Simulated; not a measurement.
# Geometry relaxation, with input and output: Si16C15 (charge −1) (part 2 of 2)

Continued. System: Si16C15 (defect cell, 31 atoms in the cell, total charge −1). Method: DFT LDA, scalar-relativistic, plane waves, PAW, spin-polarised; cutoff 420 eV, 2×2×2 k-mesh, Gaussian smearing of 0.01 eV, collinear spins. The structure derives from a Materials Project entry. It belongs to a series of runs on one base structure; here: C vacancy (site b), charge -1, atoms relaxed at the host's cell, started again with a moment of 3 μB.

## Output, continued
```
  k-point 0 ↑: bands = ["-6.1926", "-5.0636", "-4.7549", "-2.7310", "-2.7307", "-2.6998", "-2.4459", "-2.1891", "-2.1880", "-1.9487", "-1.9053", "-1.9046", "-1.5616", "-1.1577", "-1.1562", "0.5893", "0.6620", "0.7822", "0.7829", "0.9544", "0.9547", "1.1173", "1.8247", "2.3031", "2.4766", "2.4769", "2.8770", "2.8785", "4.2665", "4.3412", "4.3416", "4.3642", "4.9796", "5.1105", "5.1115", "5.7937", "5.9652", "6.1106", "6.1109", "6.3404", "6.8197", "6.8738", "6.8742", "6.9390", "7.0664", "7.0670", "7.2943", "7.4568", "7.4573", "7.6784", "7.6794", "8.1076", "8.1084", "8.1630", "8.4553", "8.4567", "8.6397", "8.6401", "8.8354", "9.1071", "9.1073", "10.9018", "11.4461", "11.4483", "11.5739", "11.5744", "11.9644", "12.2941", "13.0475", "13.0500", "13.5751", "13.5758", "13.8114", "14.1695", "14.1698", "14.3981", "14.5255", "14.6062", "14.6064", "14.6831", "15.1490", "15.1512", "15.2422", "15.3646", "15.7900", "16.1879", "16.1883", "16.4409", "16.4627", "16.4632", "16.5306", "16.6021", "16.6026", "16.8972", "17.0361"]
  k-point 1 ↑: bands = ["-6.0308", "-5.6672", "-3.6453", "-3.4369", "-2.6306", "-2.6304", "-2.5904", "-2.4330", "-2.4319", "-2.0805", "-1.5659", "-1.5655", "-1.4902", "-1.4415", "-1.4397", "0.8641", "1.0785", "1.0792", "1.1159", "1.3841", "1.3846", "1.4841", "1.8251", "1.8254", "1.9629", "2.0934", "2.2664", "2.2681", "2.4655", "4.6561", "5.4569", "5.4610", "5.4614", "5.5134", "5.5142", "5.8324", "6.1277", "6.1771", "6.1773", "6.2989", "6.6367", "6.6376", "6.7299", "6.7309", "6.8366", "6.8369", "7.1707", "7.4996", "7.6608", "7.7177", "7.7178", "7.7796", "8.1211", "8.1232", "8.1410", "8.1975", "8.1982", "8.7548", "8.7551", "9.0592", "9.0593", "10.3940", "11.7478", "11.7500", "11.8596", "11.8603", "12.2027", "12.3223", "12.9788", "12.9805", "13.4672", "13.4682", "13.5637", "13.8476", "13.8496", "14.1081", "14.6166", "14.9840", "15.4462", "15.4467", "15.5281", "15.5282", "15.7384", "15.9927", "16.1504", "16.2660", "16.2663", "16.5285", "16.5293", "16.6146", "16.6153", "16.6579", "16.7320", "16.7329", "16.8579"]
  k-point 2 ↑: bands = ["-5.1796", "-5.0528", "-4.0519", "-3.9875", "-3.9124", "-3.5777", "-3.1703", "-2.9843", "-2.2367", "-2.1839", "-2.0804", "-1.8585", "-1.6631", "-1.1543", "-0.8157", "1.2100", "1.4884", "1.7539", "2.0069", "2.1696", "2.2870", "2.4286", "2.4916", "2.7738", "3.5557", "3.6838", "3.9704", "4.0205", "4.0304", "4.1368", "4.1817", "4.3855", "4.4260", "4.5836", "4.6064", "4.6373", "4.9353", "5.4937", "5.5438", "5.7956", "6.0319", "6.1477", "6.1826", "6.3396", "6.4465", "6.6491", "6.6900", "6.8043", "6.9370", "6.9463", "7.1099", "7.1900", "7.3799", "7.5734", "7.6326", "7.7154", "7.8853", "7.9940", "8.3627", "8.4634", "8.7730", "9.8845", "10.9684", "12.1695", "12.9305", "13.0161", "13.0218", "13.2268", "13.6217", "13.6956", "13.7262", "14.1412", "14.2679", "14.3815", "14.4526", "14.7912", "15.4699", "15.7179", "15.7510", "15.9214", "16.1242", "16.1802", "16.3820", "16.4111", "16.9980", "17.0617", "17.0779", "17.1203", "17.1558", "17.1925", "17.3694", "17.4304", "17.4635", "17.6418", "17.8540"]
  k-point 7 ↓: bands = ["-4.9617", "-4.9301", "-4.7714", "-4.4313", "-3.0000", "-2.9724", "-2.7808", "-2.7753", "-2.6934", "-2.6111", "-2.5350", "-1.9397", "-1.3000", "-1.2406", "-1.1926", "1.1687", "1.8145", "1.9077", "2.1101", "2.1158", "2.7027", "2.7898", "2.8155", "2.8158", "2.8361", "3.1763", "3.3751", "4.0135", "4.3977", "4.5124", "4.5285", "4.5494", "4.5841", "4.6216", "4.8081", "4.9922", "5.0571", "5.2011", "5.4130", "5.5047", "5.7369", "5.7454", "5.7564", "5.7898", "6.0272", "6.0412", "6.9463", "6.9881", "7.0190", "7.1155", "7.4192", "7.5664", "7.6058", "7.7086", "7.8050", "7.9997", "8.0098", "8.3014", "8.3167", "8.3912", "8.4662", "10.1429", "11.3782", "12.0667", "13.0858", "13.1393", "13.1770", "13.2628", "13.2787", "13.3303", "13.5962", "13.6817", "14.8830", "14.9411", "14.9812", "15.1095", "15.1308", "15.2171", "15.4096", "15.5473", "16.0464", "16.2123", "16.2215", "16.2568", "16.3425", "16.3604", "16.4224", "17.1218", "17.5894", "17.6414", "17.6768", "17.7236", "17.7455", "17.8649", "17.8974"]
--- Relaxed structure (2 steps of the walk, 2 accepted, 0 SCFs on fresh bases) ---
  F+E_penalty+E_count = -13376.60784208 eV   max|allowed force component| = 2.480e-2 eV/Å
  atoms:
    - { symbol: Si, position: [0.3336975162999999, 0.16797302639999995, 0.0642236451] }
    - { symbol: Si, position: [0.8329745187999998, 0.16646118919999997, 0.0622591281] }
    - { symbol: Si, position: [0.3352169726999999, 0.6686937538999999, 0.06226279719999999] }
    - { symbol: Si, position: [0.8330089315999998, 0.6686440330999999, 0.062271937099999994] }
    - { symbol: Si, position: [0.16738754609999998, 0.3342761742, 0.5625684326] }
    - { symbol: Si, position: [0.6665471694999998, 0.33429086649999995, 0.5625995748999999] }
    - { symbol: Si, position: [0.16738088489999997, 0.8351346469999997, 0.5625842161999999] }
    - { symbol: Si, position: [0.6670530276999999, 0.8344974630999998, 0.5621437337] }
    - { symbol: Si, position: [0.013948093599999996, 0.008001197499999998, 0.31274543809999994] }
    - { symbol: Si, position: [0.49366676629999984, 0.008173384699999925, 0.3128108177999999] }
    - { symbol: Si, position: [0.00048242369999999986, 0.5012901472, 0.31124709999999994] }
    - { symbol: Si, position: [0.4935156783999998, 0.4872848890999999, 0.3127547869] }
    - { symbol: Si, position: [0.5006984731999999, 0.5018104050999999, 0.8123086882999999] }
    - { symbol: Si, position: [1.0004294895, 0.5012406868999999, 0.8126057127999999] }
    - { symbol: Si, position: [0.5006947997999998, 1.0009369537999997, 0.8123184261] }
    - { symbol: Si, position: [0.9997657987999999, 1.0009068777999999, 0.8122970109999998] }
    - { symbol: C, position: [0.8346049385999997, 0.1696057703999999, 0.2499920894] }
    - { symbol: C, position: [0.33212378479999993, 0.6671367385, 0.24999278049999996] }
    - { symbol: C, position: [0.8346293571999999, 0.6670935465999999, 0.25000090849999995] }
    - { symbol: C, position: [0.16686826129999993, 0.3347166717999999, 0.7505168086] }
    - { symbol: C, position: [0.6674735398999999, 0.3347525941, 0.7505430407999999] }
    - { symbol: C, position: [0.16687367709999998, 0.8341980592, 0.7505293634999999] }
    - { symbol: C, position: [0.6670455410999999, 0.8345379923, 0.7489487994] }
    - { symbol: C, position: [0.5010276043999998, 0.5023618810999999, 0.5017233001] }
    - { symbol: C, position: [1.0004269744999998, 0.5012413263999997, 0.49973625549999995] }
    - { symbol: C, position: [0.5010488963999999, 1.0006656088, 0.5017395817] }
    - { symbol: C, position: [0.9992299911999997, 1.0006240767999999, 0.5016879035999999] }
    - { symbol: C, position: [-0.0017660122999999996, 0.00017853710000000002, 0.9979051535] }
    - { symbol: C, position: [0.5014447381999999, 0.00024010529999995978, 0.9979221302999999] }
    - { symbol: C, position: [0.0004118981999999999, 0.5012619700999998, 0.9993648868] }
    - { symbol: C, position: [0.5014948272999998, 0.5034294033999999, 0.9979024637] }
--- Löwdin populations: 31 sites ---
  site symbol       q [e]    m [muB]
     0     Si      3.4335     0.1137
     1     Si      2.9672     0.0007
     2     Si      2.9673     0.0007
     3     Si      2.9672     0.0008
     4     Si      2.9659    -0.0004
     5     Si      2.9657    -0.0004
     6     Si      2.9659    -0.0004
     7     Si      2.9526     0.0026
     8     Si      3.3304     0.0165
     9     Si      3.3312     0.0166
    10     Si      2.9503     0.0023
    11     Si      3.3320     0.0166
    12     Si      2.9544     0.0022
    13     Si      2.9542    -0.0003
    14     Si      2.9544     0.0022
    15     Si      2.9543     0.0022
    16      C      4.9452    -0.0008
    17      C      4.9449    -0.0008
    18      C      4.9452    -0.0008
    19      C      5.0046    -0.0003
    20      C      5.0047    -0.0003
    21      C      5.0046    -0.0003
    22      C      5.0265     0.0130
    23      C      4.9809     0.0102
    24      C      4.9962    -0.0008
    25      C      4.9809     0.0103
    26      C      4.9808     0.0102
    27      C      4.9677     0.0073
    28      C      4.9677     0.0073
    29      C      5.0041    -0.0002
    30      C      4.9677     0.0073
  spilling = 0.010655 (of n_electrons = 125.000000)
```

## File populations.tsv
```
# site	symbol	l	j	q_up	q_dn
# orbitals = lowdin
# n_electrons = 125.000000
# spilling = 0.010655
0	Si	0_3S	-	0.552202	0.525745
0	Si	1_3P	-	1.221418	1.134164
1	Si	0_3S	-	0.452186	0.452025
1	Si	1_3P	-	1.031758	1.031209
2	Si	0_3S	-	0.452206	0.452045
2	Si	1_3P	-	1.031784	1.031238
3	Si	0_3S	-	0.452195	0.452022
3	Si	1_3P	-	1.031792	1.031197
4	Si	0_3S	-	0.451975	0.451967
4	Si	1_3P	-	1.030770	1.031191
5	Si	0_3S	-	0.451919	0.451914
5	Si	1_3P	-	1.030746	1.031171
6	Si	0_3S	-	0.451971	0.451966
6	Si	1_3P	-	1.030770	1.031193
7	Si	0_3S	-	0.451116	0.450610
7	Si	1_3P	-	1.026455	1.024376
8	Si	0_3S	-	0.543883	0.541743
8	Si	1_3P	-	1.129574	1.115240
9	Si	0_3S	-	0.544091	0.541919
9	Si	1_3P	-	1.129799	1.115356
10	Si	0_3S	-	0.451442	0.451487
10	Si	1_3P	-	1.024849	1.022546
11	Si	0_3S	-	0.544466	0.542298
11	Si	1_3P	-	1.129822	1.115369
12	Si	0_3S	-	0.450546	0.449786
12	Si	1_3P	-	1.027742	1.026290
13	Si	0_3S	-	0.448816	0.448894
13	Si	1_3P	-	1.028123	1.028392
14	Si	0_3S	-	0.450561	0.449803
14	Si	1_3P	-	1.027741	1.026291
15	Si	0_3S	-	0.450532	0.449770
15	Si	1_3P	-	1.027739	1.026283
16	C	0_2S	-	0.583737	0.583900
16	C	1_2P	-	1.888463	1.889102
17	C	0_2S	-	0.583864	0.584027
17	C	1_2P	-	1.888179	1.888822
18	C	0_2S	-	0.583766	0.583931
18	C	1_2P	-	1.888435	1.889056
19	C	0_2S	-	0.569228	0.569343
19	C	1_2P	-	1.932923	1.933131
20	C	0_2S	-	0.569214	0.569329
20	C	1_2P	-	1.932954	1.933166
21	C	0_2S	-	0.569217	0.569332
21	C	1_2P	-	1.932941	1.933152
22	C	0_2S	-	0.578076	0.575527
22	C	1_2P	-	1.941684	1.931213
23	C	0_2S	-	0.570343	0.568881
23	C	1_2P	-	1.925218	1.916464
24	C	0_2S	-	0.573200	0.573664
24	C	1_2P	-	1.924482	1.924811
25	C	0_2S	-	0.570319	0.568864
25	C	1_2P	-	1.925285	1.916469
26	C	0_2S	-	0.570349	0.568900
26	C	1_2P	-	1.925116	1.916404
27	C	0_2S	-	0.569272	0.568754
27	C	1_2P	-	1.918224	1.911432
28	C	0_2S	-	0.569263	0.568743
28	C	1_2P	-	1.918268	1.911442
29	C	0_2S	-	0.575813	0.576517
29	C	1_2P	-	1.926100	1.925640
30	C	0_2S	-	0.569258	0.568740
30	C	1_2P	-	1.918260	1.911455
```

## Trajectory as extended XYZ (Å, eV, eV/Å), 2 frames, from step=1 to step=2
```
31
Lattice="3.0584 -5.2973 0.0000 -6.1168 0.0000 0.0000 0.0000 0.0000 -10.0121" Properties=species:S:1:pos:R:3:forces:R:3 step=1 energy=-13376.60784
Si   -0.0069   -1.7677   -0.6430   -0.0002   0.0006  -0.0119
Si    1.5294   -4.4126   -0.6233    0.0219   0.0101  -0.0093
Si   -3.0651   -1.7758   -0.6234    0.0006  -0.0247  -0.0117
Si   -1.5423   -4.4127   -0.6235   -0.0232   0.0115  -0.0075
Si   -1.5328   -0.8867   -5.6325   -0.0152   0.0122   0.0082
Si   -0.0062   -3.5309   -5.6328    0.0020  -0.0188   0.0077
Si   -4.5965   -0.8867   -5.6327    0.0145   0.0092   0.0101
Si   -3.0644   -3.5336   -5.6283   -0.0037  -0.0037   0.0041
Si   -0.0063   -0.0739   -3.1313   -0.0014  -0.0119   0.0103
Si    1.4598   -2.6151   -3.1319   -0.0018   0.0078   0.0162
Si   -3.0648   -0.0026   -3.1163    0.0010   0.0000  -0.0125
Si   -1.4713   -2.6143   -3.1313   -0.0037   0.0048   0.0172
Si   -1.5381   -2.6524   -8.1330    0.0022   0.0011  -0.0024
Si   -0.0063   -5.2996   -8.1359    0.0005   0.0011   0.0184
Si   -4.5912   -2.6524   -8.1331   -0.0028   0.0011  -0.0018
Si   -3.0647   -5.2961   -8.1328   -0.0002  -0.0040  -0.0054
C     1.5151   -4.4212   -2.5030    0.0133   0.0085  -0.0073
C    -3.0650   -1.7594   -2.5030    0.0061  -0.0227  -0.0125
C    -1.5279   -4.4213   -2.5030   -0.0125   0.0149  -0.0054
C    -1.5371   -0.8840   -7.5143    0.0010  -0.0034   0.0036
C    -0.0062   -3.5358   -7.5145   -0.0010   0.0043   0.0056
C    -4.5923   -0.8840   -7.5144   -0.0018  -0.0029   0.0049
C    -3.0646   -3.5336   -7.4986   -0.0005   0.0008  -0.0008
C    -1.5405   -2.6541   -5.0233   -0.0103  -0.0024   0.0058
C    -0.0063   -5.2996   -5.0034    0.0013  -0.0027   0.0014
C    -4.5885   -2.6542   -5.0235    0.0107  -0.0022   0.0030
C    -3.0646   -5.2933   -5.0230    0.0004   0.0099   0.0001
C    -0.0065    0.0094   -9.9912   -0.0003   0.0020  -0.0047
C     1.5322   -2.6563   -9.9913    0.0043  -0.0008  -0.0044
C    -3.0649   -0.0022  -10.0058    0.0008  -0.0007  -0.0134
C    -1.5456   -2.6566   -9.9911   -0.0020   0.0011  -0.0057
31
Lattice="3.0584 -5.2973 0.0000 -6.1168 0.0000 0.0000 0.0000 0.0000 -10.0121" Properties=species:S:1:pos:R:3:forces:R:3 step=2 energy=-13376.60784
Si   -0.0069   -1.7677   -0.6430   -0.0002   0.0006  -0.0119
Si    1.5294   -4.4126   -0.6233    0.0219   0.0101  -0.0094
Si   -3.0651   -1.7758   -0.6234    0.0006  -0.0248  -0.0118
Si   -1.5423   -4.4127   -0.6235   -0.0233   0.0115  -0.0076
Si   -1.5328   -0.8867   -5.6325   -0.0152   0.0122   0.0082
Si   -0.0062   -3.5309   -5.6328    0.0020  -0.0188   0.0077
Si   -4.5965   -0.8867   -5.6327    0.0145   0.0092   0.0101
Si   -3.0644   -3.5336   -5.6283   -0.0037  -0.0037   0.0041
Si   -0.0063   -0.0739   -3.1313   -0.0014  -0.0119   0.0103
Si    1.4598   -2.6151   -3.1319   -0.0018   0.0077   0.0162
Si   -3.0648   -0.0026   -3.1163    0.0010   0.0000  -0.0124
Si   -1.4713   -2.6143   -3.1313   -0.0038   0.0047   0.0172
Si   -1.5381   -2.6524   -8.1330    0.0021   0.0010  -0.0024
Si   -0.0063   -5.2996   -8.1359    0.0005   0.0011   0.0185
Si   -4.5912   -2.6524   -8.1331   -0.0027   0.0011  -0.0018
Si   -3.0647   -5.2961   -8.1328   -0.0002  -0.0039  -0.0054
C     1.5151   -4.4212   -2.5030    0.0134   0.0085  -0.0072
C    -3.0650   -1.7594   -2.5030    0.0061  -0.0227  -0.0125
C    -1.5279   -4.4213   -2.5030   -0.0126   0.0149  -0.0054
C    -1.5371   -0.8840   -7.5143    0.0010  -0.0034   0.0037
C    -0.0062   -3.5358   -7.5145   -0.0010   0.0043   0.0056
C    -4.5923   -0.8840   -7.5144   -0.0018  -0.0029   0.0050
C    -3.0646   -3.5336   -7.4986   -0.0005   0.0008  -0.0008
C    -1.5405   -2.6541   -5.0233   -0.0103  -0.0024   0.0058
C    -0.0063   -5.2996   -5.0034    0.0013  -0.0027   0.0014
C    -4.5885   -2.6542   -5.0235    0.0107  -0.0023   0.0030
C    -3.0646   -5.2933   -5.0230    0.0004   0.0099   0.0001
C    -0.0065    0.0094   -9.9912   -0.0003   0.0020  -0.0047
C     1.5322   -2.6563   -9.9913    0.0044  -0.0008  -0.0045
C    -3.0649   -0.0022  -10.0058    0.0008  -0.0007  -0.0134
C    -1.5456   -2.6566   -9.9911   -0.0020   0.0010  -0.0057
```

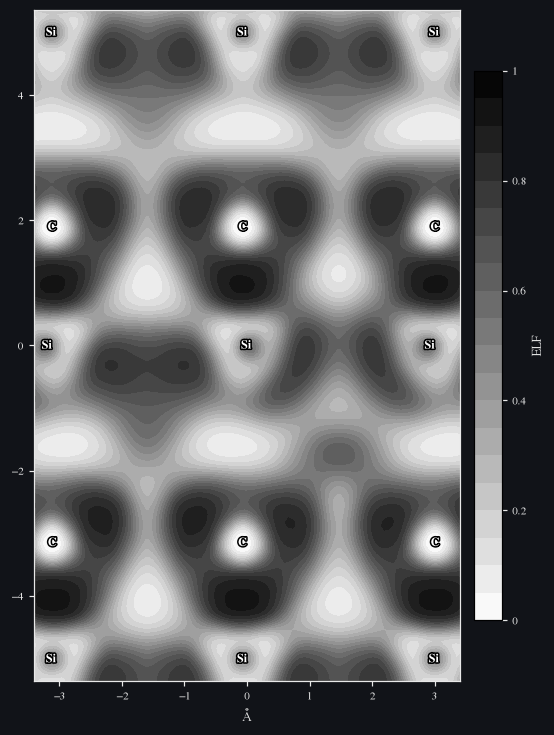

ELF on the (100) plane of the calculation cell. The section cuts through Si and C sites. Si–C (1.86 Å): the ELF peaks at about 0.95 between the atoms (a covalent bond). Si–C (1.89 Å): the ELF peaks at about 0.90 between the atoms, as expected for localised, shared-pair bonding. The fields are those of the smooth PAW valence density.

## Summary

- outcome: converged
- electrons treated: 125
- free energy: −13376.6078 eV
- Fermi energy: 11.288 eV
- gap on the k-point mesh: none (metallic)
- net moment of the cell: 0.25 μB
- integrated absolute moment: 0.27 μB
- final volume: 324.42 Å³
- largest force (length of the vector) at the end: 0.027 eV/Å
- wall time: 43 s (CPU time 2.8 min)
- peak memory: 1.2 GiB

## Notes

The program warns: starting moments were lost or changed. The k-point mesh may be coarse for a cell of this size, so the results may not be converged.

Hardware: 4 threads of Arm Neoverse N1. The machine was shared with other jobs. The program was a development build.
